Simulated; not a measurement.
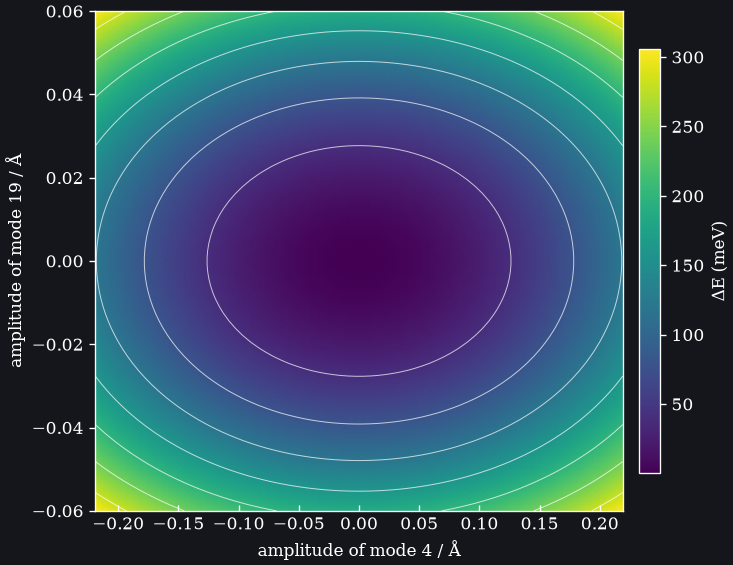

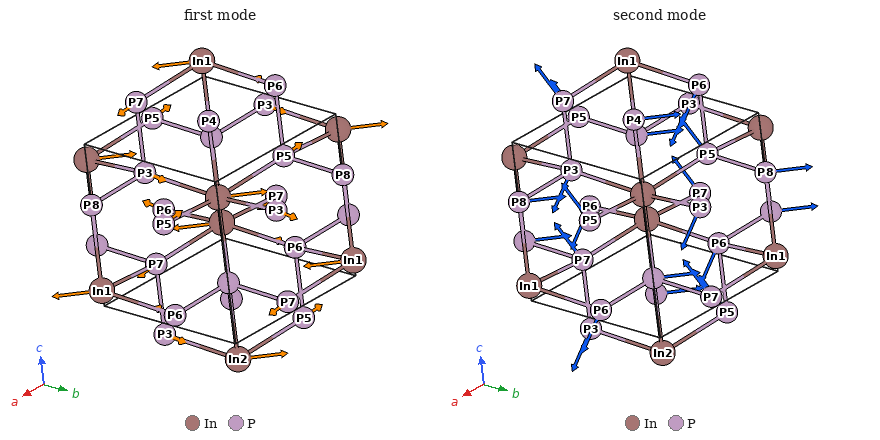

Energy landscape of InP₃ (R-3m, No. 166; 8 atoms in the cell). The energy is mapped over two normal modes frozen in (zone-centre modes of the 8-atom cell of this scan). The first coordinate is: amplitude of mode 4 (73 cm⁻¹), largest displacement; the second: amplitude of mode 19 (390 cm⁻¹), largest displacement. Nothing is relaxed (the cell and all other modes fixed). The grid has 11 × 11 points; 36 points were computed and 85 follow by symmetry. Points are written as (first, second). Energies: meV per cell, counted from the lowest grid point. These are results of DFT LDA, scalar-relativistic, plane waves, PAW, not measurements. Settings: cutoff 420 eV, k-mesh 9×9×9, gaussian smearing 0.15 eV, no spin polarisation.

In the figure: a smooth colour map with a few white contour lines. Between grid points the surface is interpolated. The second picture is the structure at the lowest point

**Describe this landscape.**

The lowest grid point is at (0.000 Å, 0.000 Å). No other kind of well shows on this grid. The highest grid point, (−0.219 Å, −0.060 Å), lies 306 meV above the lowest.

The whole map (36 points run) took 30 min on 4 threads of Arm Neoverse V1 (shared host).

PAW datasets: the set soft_1.
